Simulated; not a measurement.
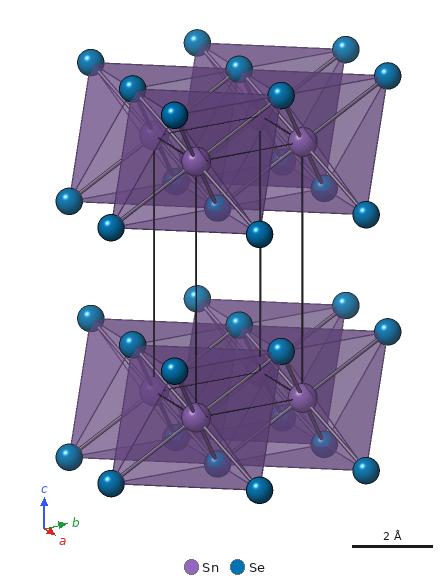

Polyhedral representation of a periodic structure, projected slightly off an axis. The box is the conventional unit cell; atoms on or close to its faces, edges and corners are drawn wherever they repeat. Some neighbours outside the box are added. Cell: a = 3.84 Å, b = 3.84 Å, c = 6.53 Å, α = 90.00°, β = 90.00°, γ = 120.00°.

It derives from a structure as deposited in the Crystallography Open Database. Earlier steps of the study, as a rule a relaxation of our own, may have changed the cell and positions, so they can lie some per cent off the listed ones. It was run through an electronic-structure code as a DFT input.

Explain the picture.

The material is SnSe2. Space group P-3m1 (No. 164), lattice primitive hexagonal. It belongs to the family called cadmium iodide (CdI₂, 1T) type. With Z = 1, the cell contains 1 Sn, 2 Se. The polyhedra are SnSe6 octahedra; they share edges. The coordination shell of Sn holds six Se in an octahedral arrangement at about 2.7 Å. Each Se atom is coordinated by three Sn in a trigonal pyramidal arrangement at about 2.7 Å.

The calculation: DFT r2SCAN, scalar-relativistic, plane waves, PAW, with plane-wave cutoff 500 eV, the zone sampled with 12×12×4 points, Gaussian smearing of 0.02 eV, no spin polarisation.

Is it conducting or gapped at this level?

A semiconductor at this level, with a gap of 1.03 eV, indirect.

How are the electrons shared out in a Bader analysis?

Sn +1.38 e; Se -0.69 e.

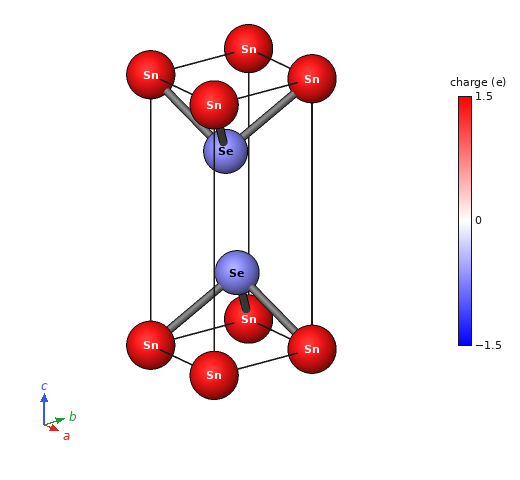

The atoms coloured by those charges. The run's cell of 3 atoms is drawn.

Is the structure relaxed at this level of theory?

Yes. All forces vanish to within 0.01 eV/Å. The pressure is 0.0 GPa, close to zero.

A run of the r2SCAN single point behind this (3 atoms in its input) took 69 s of wall time on one thread of Arm Neoverse V2, with a peak memory of 0.71 GiB. The command was `dft run input.yaml --threads 1 --pin off --max-ram 2560MiB --backend cpu --events-out ev --progress --plain --runs-dir out`. The host was shared, and the program was a development build.
